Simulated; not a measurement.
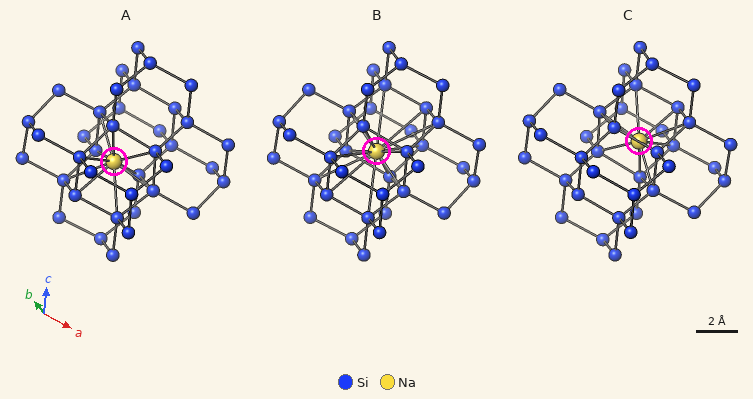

3 geometries from a converged minimum-energy path of a defect cell of composition NaSi₃₂ (cell charge +1) (33 atoms in the cell), shuffled. The picture is a ball-and-stick view of the atoms within 5.4 Å of the middle of the path, seen slightly off an axis. The moving atom is ringed, with any periodic copies. Bonds to atoms that aren't drawn are left out.

Computed with DFT PBEsol, scalar-relativistic, plane waves, PAW. Set-up: plane-wave cutoff 420 eV; k-point mesh 2 × 2 × 2; Gaussian smearing 0.02 eV; 5 movable images; climbing image.

Which frame is the top of the path?

B. In order along the path, whose images run from 0 to 6: C (image 1, +0.29 eV), B (image 3, +1.21 eV), A (image 5, +0.29 eV). The Na atom travels furthest, 2.35 Å from end to end, along [−1 −1 −1], on a straight line. At the highest image its nearest neighbour (Si) is 2.44 Å away, against 2.50 Å at the start, and the surrounding atoms stand up to 0.11 Å off the mean of their end positions.

Limits of the set-up: the cell is charged, on a uniform background, and energies carry no finite-size correction.

The run took 100 s on 8 threads of Intel(R) Xeon(R) Platinum 8259CL CPU @ 2.50GHz (Skylake/Cascade Lake) (shared host), peak memory 3.1 GiB.
